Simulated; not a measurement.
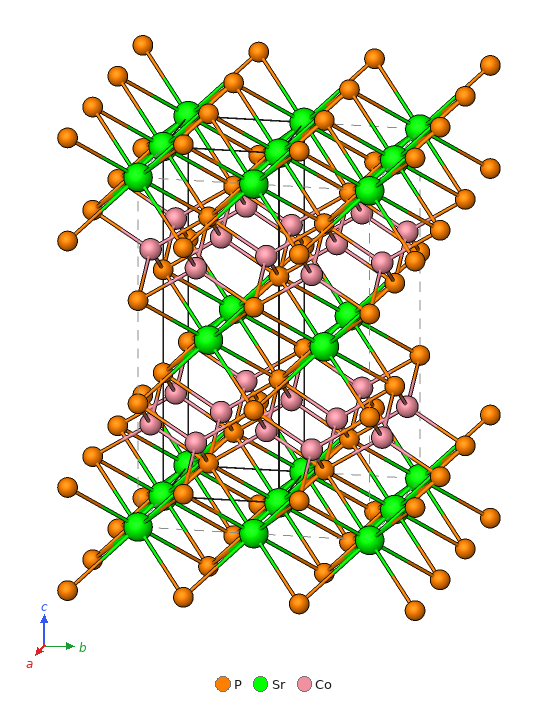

A ball-and-stick rendering, viewed slightly off an axis. The solid box is one conventional unit cell, and 2×2×1 cells are shown. A few atoms beyond the faces are included.

Size of the cell: a = 3.794 Å, b = 3.794 Å, c = 11.610 Å, α = 90.00°, β = 90.00°, γ = 90.00°.

Contacts drawn as bonds: Co–P up to 2.82 Å, P–Sr up to 3.93 Å (cut-off distances).

The composition is SrCo2P2.

Question: What are the crystal system and the lattice centring?

Answer: Body-centred tetragonal.

Question: What structure family is shown?

Answer: ThCr₂Si₂ type.

Question: What is the coordination of Sr?

Answer: Eight P in a cubic arrangement at about 3.2 Å. Not all metal-metal contacts are counted.

Question: Give the coordination environment of Co.

Answer: Four P in a distorted tetrahedral arrangement at about 2.2 Å. Not all metal-metal contacts are counted.

Question: What kind of network do the bonds form?

Answer: With all bonds counted the structure is a three-dimensional framework. Leaving out the bonds to Sr, what remains is CoP layers parallel to (001).

Origin of the cell: a structure as deposited in the Crystallography Open Database. Earlier steps of the study may have refined or changed the cell and positions. It was the input of a calculation with the program.

At this level of theory the cell isn't at rest (stretched, at -10 GPa and force components up to 1.0 eV/Å), so its distances can differ from those at equilibrium, the more so the softer the solid.

The run behind this (5 atoms in its input) took 35 s of wall time on 2 threads (processor not recorded). The program was a development build.
